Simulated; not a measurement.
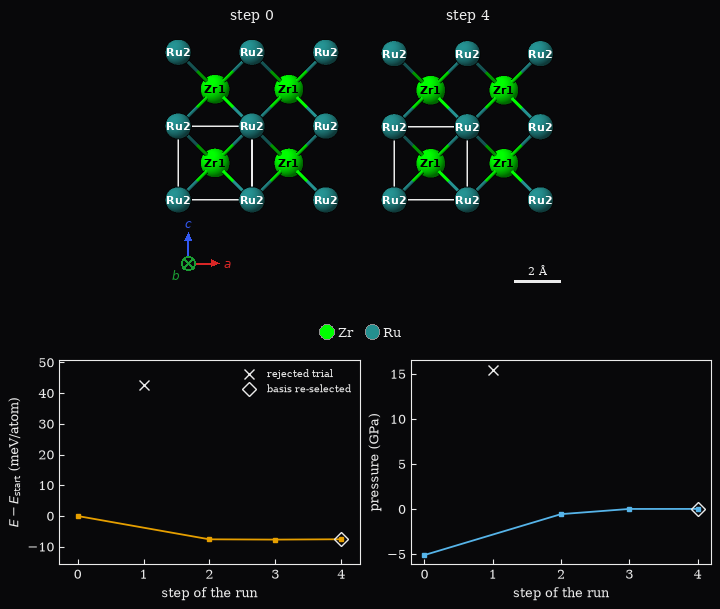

First and last geometry of a relaxation of crystalline ZrRu (a generated structure, set up in Pm-3m), with the history of the run. Style: ball-and-stick. Shown: the cell of the calculation, repeated 2 × 1 × 2 with one cell outlined, along the b axis.

Case: Os → Ru on all its sites, cell and atoms relaxed.

Method: DFT PBEsol, scalar-relativistic, plane waves, PAW. Set-up: plane-wave cutoff 420 eV; k-point mesh 14 × 14 × 14; occupations gaussian; smearing width 0.1 eV; no spin polarisation; cell and atoms relaxed; force threshold 0.01 eV/Å; at most 60 steps.

What do the curves and the structures tell?

It converged. No atom moves by more than 0.005 Å relative to the cell. The drawn cell changes as follows: a = b = c 3.261 → 3.232 Å (−0.9 %); the volume changes by −2.7 %. Among the contacts that change: Zr1–Zr1 3.261 → 3.232 Å, Zr1–Ru2 2.824 → 2.799 Å. The space group stays Pm-3m (No. 221). After 2 accepted moves (4 points after the start) the energy has fallen by 7.6 meV per atom. All forces vanish by symmetry, so only the cell relaxes. Pressure: −5.09 GPa at the start and 0.03 GPa at the end. The line search rejected the trial step at point 1 of the run. At 1 point the geometry stayed and the basis and grid were re-selected for the new cell (energy shift of 0.1 meV per atom at most each time). Cost: 22 s on 1 thread of Arm Neoverse V1 (shared host), peak memory 0.37 GiB.
